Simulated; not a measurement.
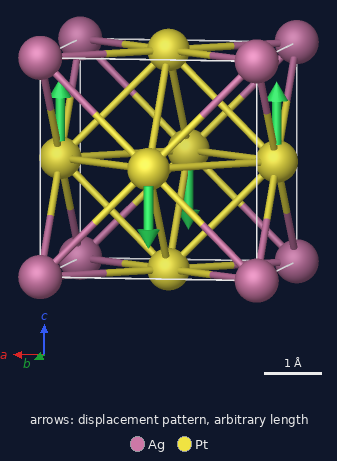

One vibrational mode of solid AgPt3 at the zone centre. The green arrows give the relative displacements of the atoms. The picture is a ball-and-stick view of the cell of the calculation, seen from a free direction.

Computed with DFT LDA, scalar-relativistic, plane waves, PAW.

Input
```yaml
crystal:
  lattice:
    - [3.9132205495, 0.0, 0.0]
    - [0.0, 3.9132205495, 0.0]
    - [0.0, 0.0, 3.9132205495]
  atoms:
    - { symbol: Ag, position: [0.0, 0.0, 0.0] }
    - { symbol: Pt, position: [0.0, 0.5, 0.5] }
    - { symbol: Pt, position: [0.5, 0.0, 0.5] }
    - { symbol: Pt, position: [0.5, 0.5, 0.0] }
basis:
  ecutwfc: 420
kpoints:
  mp_grid: { grid: [12, 12, 12] }
hamiltonian:
  xc: lda
scf:
  occupations: { method: fermi_dirac, width: 0.15 }
output:
  eigenvalues: true
phonons:
  method: dfpt
  eigenvectors: true
```

Run as
```bash
dft run input.yaml --threads 1 --pin off --max-ram 3072MiB --backend cpu --events-out ev --progress --plain --runs-dir out
```

The frequencies depend somewhat on the k-mesh and the smearing.

Q: What mode is this, and where does it lie in the spectrum?

A: This is the T₂u mode (triply degenerate; one member of the set is drawn) at 125 cm⁻¹, the lowest optical level, silent by symmetry (neither infrared- nor Raman-active). The Ag atoms stay at rest; atoms of one kind move against one another, with no net shift of their sublattice.

A run of the LDA phonon calculation behind this took 12 min of wall time on one thread of Intel Xeon Platinum 8259CL (Skylake/Cascade Lake), with a peak memory of 2.1 GiB. The host was shared, and the program was a development build.
